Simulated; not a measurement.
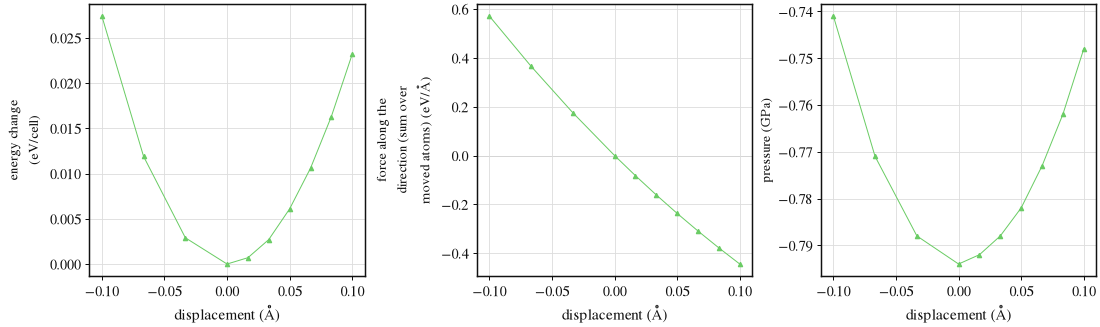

Figure. Energy change, force along the direction (sum over moved atoms) and pressure against displacement for InSe, space group P-6m2 (No. 187).

The energy rises on both sides of the starting structure, which is therefore the lowest of these points. The energy change is 0.0274 eV/cell at displacement −0.1000 Å and 0.0232 eV/cell at 0.1000 Å; the lowest computed point is at displacement 0.0000 Å (0.0000 eV/cell). The force along the direction (sum over moved atoms) falls from 0.57 eV/Å at displacement −0.1000 Å to −0.44 eV/Å at 0.1000 Å, and changes sign near 0.000 Å. The pressure goes from −0.741 GPa at displacement −0.1000 Å to −0.748 GPa at 0.1000 Å, not monotonically, with a low of −0.794 GPa at 0.0000 Å. The harmonic force constant k (E = k x²/2 near the start) is 5.05 eV/Å².

Computed with an electronic-structure code: one atom of a crystal moved along a line, all else fixed, by plane-wave density functional theory with PAW datasets, free energies less that of the undisturbed cell, pressure positive in compression; scalar-relativistic. Level: PBEsol, no spin polarisation.

- wave cutoff: 420 eV
- k mesh: 12×12×2
- occupations: Gaussian
- smearing width: 0.05 eV
- k shift: (0, 0, 0) (mesh steps)
- start: as given
- moved atom: 5
- direction: (0, 1, 0) (Cartesian unit vector)

The given structure:
```xyz
8
Lattice="4.0473 0.0000 0.0000 -2.0237 3.5051 0.0000 0.0000 0.0000 18.0521" Properties=species:S:1:pos:R:3 pbc="T T T"
In   -2.0237    3.5051   10.4231
In   -2.0237    3.5051    7.6289
In    0.0000    2.3367   16.6550
In    0.0000    2.3367    1.3971
Se    2.0237    1.1684   15.3984
Se    2.0237    1.1684    2.6537
Se    0.0000    2.3367   11.6800
Se    0.0000    2.3367    6.3721
```

Caveats: reference crystal is not relaxed.

Timing: 10 of the runs behind this (PBEsol single point; inputs of 8 atoms) needed 35 to 89 s of wall time each (median 62 s), on 2 threads of Intel Xeon at 2.7 GHz. Launch command: `dft run input.yaml --threads 2 --pin off --max-ram 5120MiB --backend cpu --events-out ev --progress --plain --runs-dir out`. The hosts were shared, so the times are rough. The program was a development build.
